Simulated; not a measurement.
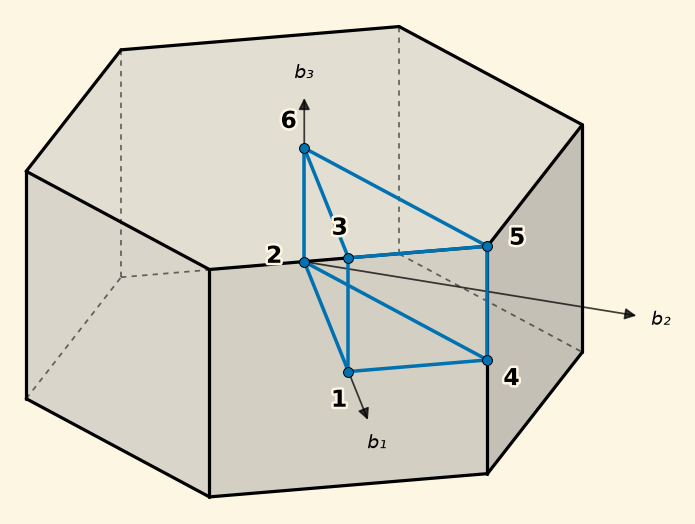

For BP, the geometry relaxed with the program, DFT, LDA, plane waves, PAW; the starting structure was generated, so it need not be a known form of this composition: the first Brillouin zone of a primitive hexagonal lattice (hP; extended symbol hP2) is drawn with its special points numbered. All values are computed from the atomic coordinates in the standard setting (tolerance 0.002 Å).

a = 3.159 Å, b = 3.159 Å, c = 5.241 Å, α = 90.00°, β = 90.00°, γ = 120.00°.

Labels and path follow the convention of Hinuma et al. (2017), as computed by seekpath; the arrows show the directions of the reciprocal primitive vectors b₁, b₂, b₃, in which coordinates are given.

Q: Which special point is each number?

A:
| no. | label | coordinates |
| --- | --- | --- |
| 1 | M | (1/2, 0, 0) |
| 2 | Γ | (0, 0, 0) |
| 3 | L | (1/2, 0, 1/2) |
| 4 | K | (1/3, 1/3, 0) |
| 5 | H | (1/3, 1/3, 1/2) |
| 6 | A | (0, 0, 1/2) |

The LDA relaxation behind this (4 atoms in its input) needed 5.1 s on 2 threads (processor not recorded). The command was `dft run input.yaml --threads 2 --pin off --max-ram 2211MiB --backend cpu --events-out ev --progress --plain --runs-dir out`. The program was a development build.
